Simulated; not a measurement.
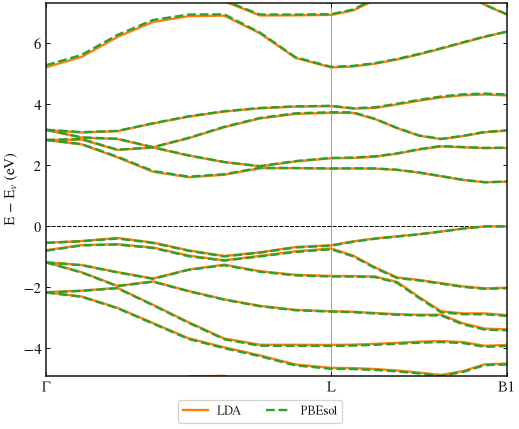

Band structures of MoSe₂, space group R3m, 3 atoms in the primitive cell (a = 3.320 Å, c = 20.579 Å (hexagonal axes)), by two methods on the same cell. Each is counted from its own valence-band top.

Q: What changes from one method to the other?

A: The gap hardly changes: LDA gives a gap of 1.45 eV along the path and PBEsol gives a gap of 1.45 eV along the path. Over the top 3 filled bands the two differ by 0.02 eV on average.

Settings. LDA: all-electron LAPW, no spin polarisation, no spin-orbit coupling, 9×9×9 k mesh, Fermi-Dirac smearing of 0.05 eV. PBEsol: all-electron LAPW, no spin polarisation, no spin-orbit coupling, 9×9×9 k mesh, Fermi-Dirac smearing of 0.05 eV.

Points of the k mesh that the path doesn't sample narrow the gap to 1.17 eV (PBEsol) and 1.15 eV (LDA). In reduced coordinates of the cell that was run, L is (0.5, 0, 0) and B1 is (0.5, 0.18, −0.18). The cell is at −3 GPa in PBEsol and −5 GPa in LDA. Spin-orbit coupling is left out, which matters for Mo and Se. LDA, GGA and most meta-GGA functionals understate gaps.

Wall times with 3 atoms in the input: LDA band structure, 45 s; PBEsol band structure, 51 s. They ran on 2 threads of Intel Xeon 6975P-C (Granite Rapids). This isn't a like-for-like benchmark. The hosts were shared, so the times are rough. The program was a development build.
